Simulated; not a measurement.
TiO2

```
CELL_PARAMETERS angstrom
12.54853 0.00000 0.00000
0.00000 3.84082 0.00000
-1.96615 0.00000 6.45310
ATOMIC_POSITIONS crystal
Ti 0.40007 0.50000 0.28960
Ti 0.90007 0.00000 0.28960
Ti 0.19529 0.00000 0.28376
Ti 0.69529 0.50000 0.28376
Ti 0.09993 0.00000 0.71040
Ti 0.59993 0.50000 0.71040
Ti 0.30471 0.50000 0.71624
Ti 0.80471 0.00000 0.71624
O 0.36193 0.00000 0.29340
O 0.86193 0.50000 0.29340
O 0.26349 0.00000 0.65250
O 0.76349 0.50000 0.65250
O 0.36719 0.50000 0.99529
O 0.86719 0.00000 0.99529
O 0.23651 0.50000 0.34750
O 0.73651 0.00000 0.34750
O 0.44165 0.50000 0.63002
O 0.94165 0.00000 0.63002
O 0.13281 0.00000 0.00471
O 0.63281 0.50000 0.00471
O 0.13807 0.50000 0.70660
O 0.63807 0.00000 0.70660
O 0.05835 0.00000 0.36998
O 0.55835 0.50000 0.36998
```

Space group C2/m; a cell that goes back to a database of computed crystals (as listed there, or changed since), not necessarily the ambient phase; not relaxed (largest force 0.6 eV/Å); computed pressure about −17 GPa in this cell.

Method: Kohn-Sham DFT of a periodic cell, PBEsol with D4, built-in PAW.

> What can the converged valence pseudo-density and electron localisation function tell about the bonding?

Ti–O (1.98 Å): ρ at the midpoint is about 0.67 e/Å³; the ELF peaks at about 0.80 in the valence shell of O, 0.6 Å from its nucleus, and is about 0.20 at the midpoint; no shared electron pair shows on this line.
Ti–O (2.07 Å): ρ is about 0.55 e/Å³ halfway; the ELF peaks at about 0.85 in the valence shell of O, 0.6 Å from its nucleus, and is about 0.20 at the midpoint: no shared electron pair shows on this line.

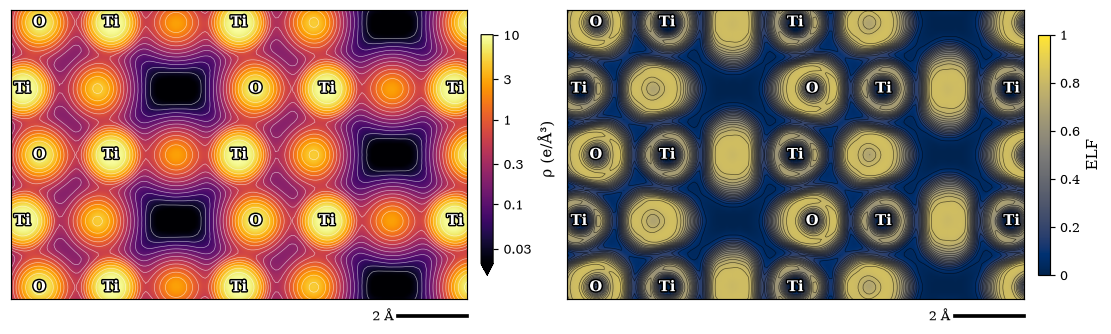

Computed valence pseudo-density and electron localisation function on the (001) plane of the conventional cell, in this order. Atoms just off the plane (O, 0.4 Å away) can leave unmarked features too.

Run time: the PBEsol+D4 single point behind this (12 atoms in its input) took 32 s of wall time on 2 threads of Arm Neoverse V2, with a peak memory of 0.79 GiB. Command: `dft run input.yaml --threads 2 --pin off --max-ram 5120MiB --backend cpu --events-out ev --progress --plain --runs-dir out`. The host was shared, so the time is rough. The program was a development build.
